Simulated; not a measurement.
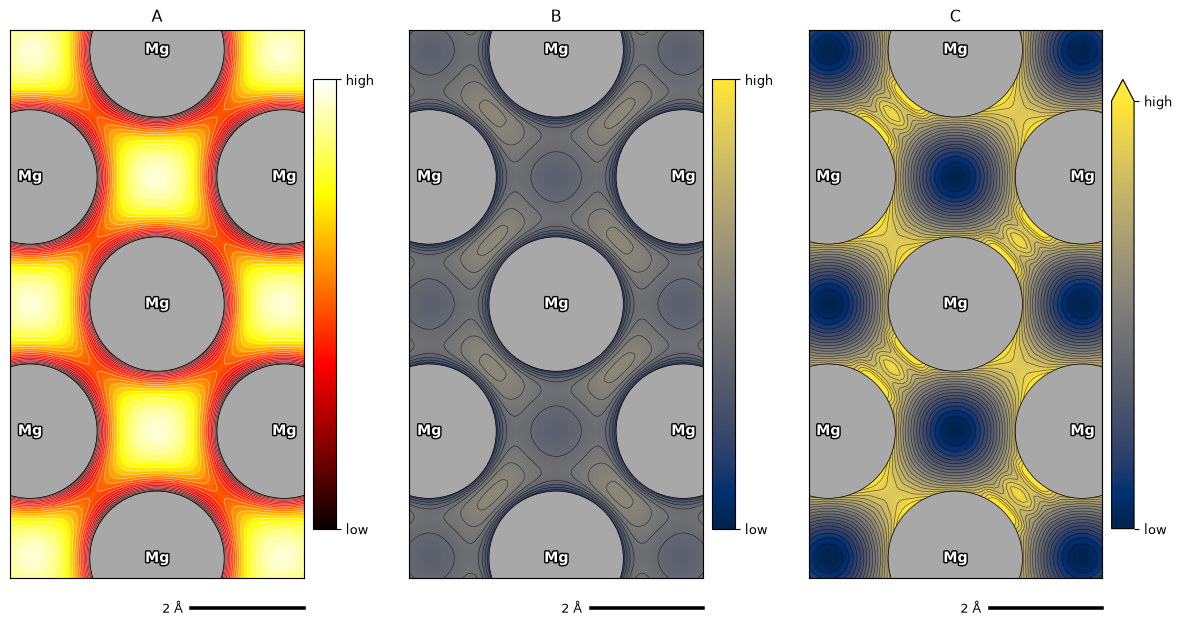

Mg: 3 fields on the (100) plane of the conventional cell, with unlabelled colour scales. Grey discs cover the atomic cores.

Space group Fm-3m; a cell that goes back to a database of computed crystals (as listed there, or changed since), not necessarily the ambient phase.

All numbers below come from an electronic-structure code, DFT PBE, scalar-relativistic, plane waves, PAW.

```
Mg
1.0
     4.52525    0.00000    0.00000
     0.00000    4.52525    0.00000
     0.00000    0.00000    4.52525
Mg
4
Direct
  0.00000 0.00000 0.00000
  0.50000 0.50000 0.00000
  0.50000 0.00000 0.50000
  0.00000 0.50000 0.50000
```

Q: The panels show electron localisation function, electrostatic potential energy of an electron and valence pseudo-density in some order. Assign them.

A: Panel A: electrostatic potential energy of an electron (low next to the atoms, rising into the space between them). Panel B: electron localisation function. Panel C: valence pseudo-density. From the grid: Mg–Mg (3.20 Å): the density is about 0.1 e/Å³ at the midpoint; the ELF reaches about 0.55 near the midpoint.

Run time: the PBE cell relaxation behind this took 2.9 s on 2 threads of Arm Neoverse V2, with a peak memory of 0.28 GiB. Command: `dft run input.yaml --threads 2 --pin off --max-ram 5120MiB --backend cpu --events-out ev --progress --plain --runs-dir out`. The host was shared, and the program was a development build.
